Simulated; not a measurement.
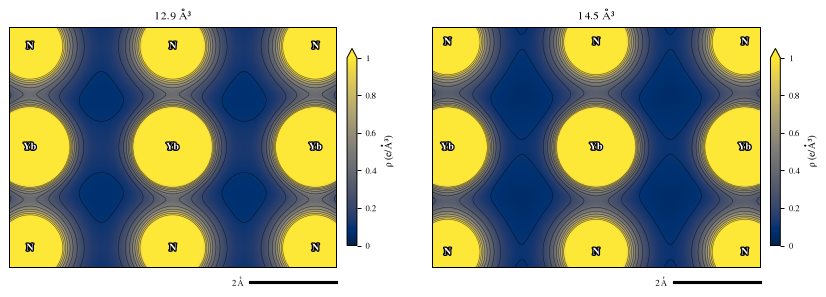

YbN. The valence electron density of cells scaled evenly to different volumes (given per atom above each panel), on the (11̄0) plane of each (indices in the axes of the cell below), at one length scale and on one colour scale.

No Hubbard U on the f states and no spin–orbit coupling; spin-polarised.

Method: Kohn-Sham DFT of a periodic cell, revPBE, built-in PAW.

The largest cell:

```
Yb N
1.0
     0.00000    2.43953    2.43953
     2.43953    0.00000    2.43953
     2.43953    2.43953    0.00000
Yb N
1 1
Direct
  0.00000 0.00000 0.00000
  0.50000 0.50000 0.50000
```

| volume (Å³/atom) | Yb–N contact in the plane (Å) | ρ at its midpoint (e/Å³) | pressure (GPa) | 
| --- | --- | --- | --- |
| 12.87 | 2.344 | 0.428 | 15.0 | 
| 13.70 | 2.393 | ? | ? | 
| 14.52 | 2.440 | 0.348 | −3.4 | 

Q: Estimate the missing row, and compare with the calculation.

A: Over the known rows ln ρ falls by 2.16 per Å of Yb–N distance (the line through the two), which gives 0.385 e/Å³ at 2.393 Å; the calculation gives 0.385 e/Å³. For the pressure, a straight line in volume between the neighbouring rows gives 5.7 GPa; the calculation gives 4.5, lower because pressure rises ever faster on compression.

Cost: 3 timed runs behind this (revPBE single point; inputs of 2 atoms) took 12 to 19 s of wall time each, on one thread of Intel Xeon Platinum 8259CL (Skylake/Cascade Lake). Launch command: `dft run input.yaml --threads 1 --pin off --max-ram 2560MiB --backend cpu --events-out ev --progress --plain --runs-dir out`. The hosts were shared, so the times are rough. The program was a development build.
